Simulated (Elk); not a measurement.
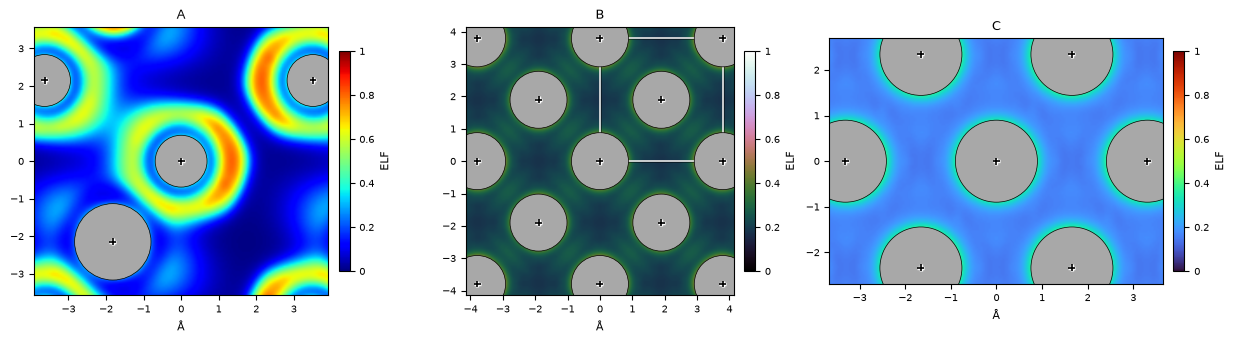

The electron localisation function of 3 systems, each on a plane through atoms (crosses mark nuclei in the plane; grey discs cover the cores).

Method: Elk 11.2.3 (patched build), Kohn-Sham DFT of a periodic cell, PBE, APW+lo converged.

System 1: NbTe2, the (110) plane of the conventional cell. Space group P-3m1; a cell that goes back to a database of computed crystals (as listed there, or changed since), not necessarily the ambient phase.

```xyz
3
Lattice="3.7205 0.0000 0.0000 -1.8602 3.2220 0.0000 0.0000 0.0000 7.1483" Properties=species:S:1:pos:R:3 pbc="T T T"
Te    0.0000    2.1480    1.8183
Te    1.8603    1.0740    5.3300
Nb    0.0000    0.0000    0.0000
```

System 2: Rh, the (100) plane of the conventional cell. Space group Fm-3m.

System 3: Ag, the (110) plane of the conventional cell. Space group Im-3m; a cell that goes back to a database of computed crystals (as listed there, or changed since), not necessarily the ambient phase.

```cif
data_structure
_symmetry_space_group_name_H-M 'P 1'
_symmetry_Int_Tables_number 1
_cell_length_a 3.3113
_cell_length_b 3.3113
_cell_length_c 3.3113
_cell_angle_alpha 90.000
_cell_angle_beta 90.000
_cell_angle_gamma 90.000
_cell_volume 36.31
loop_
_atom_site_label
_atom_site_type_symbol
_atom_site_fract_x
_atom_site_fract_y
_atom_site_fract_z
_atom_site_occupancy
Ag1 Ag 0.00000 0.00000 0.00000 1
Ag2 Ag 0.50000 0.50000 0.50000 1
```

Q: Match each panel to its system.

A: Panel A is system 1, NbTe2: the plane holds Te and Nb. Nb–Te (2.81 Å): the ELF peaks at about 0.60 in the valence shell of Te, 1.2 Å from its nucleus, and is about 0.50 at the midpoint. Panel B is system 2, Rh: the plane holds Rh. Rh–Rh (2.68 Å): the ELF is about 0.25 at the midpoint (no shared electron pair shows on this line). Panel C is system 3, Ag: the plane holds Ag. Ag–Ag (2.87 Å): the ELF is about 0.15 at the midpoint: no localised pair shows between them.

Cost: 3 timed runs behind this (PBE single point) took 13 s to 1.8 min of wall time each, on 4 threads of Arm Neoverse V1 or Arm Neoverse V2. Launch command: `OMP_NUM_THREADS=4 elk`. The hosts were shared with other jobs, which can slow a run.
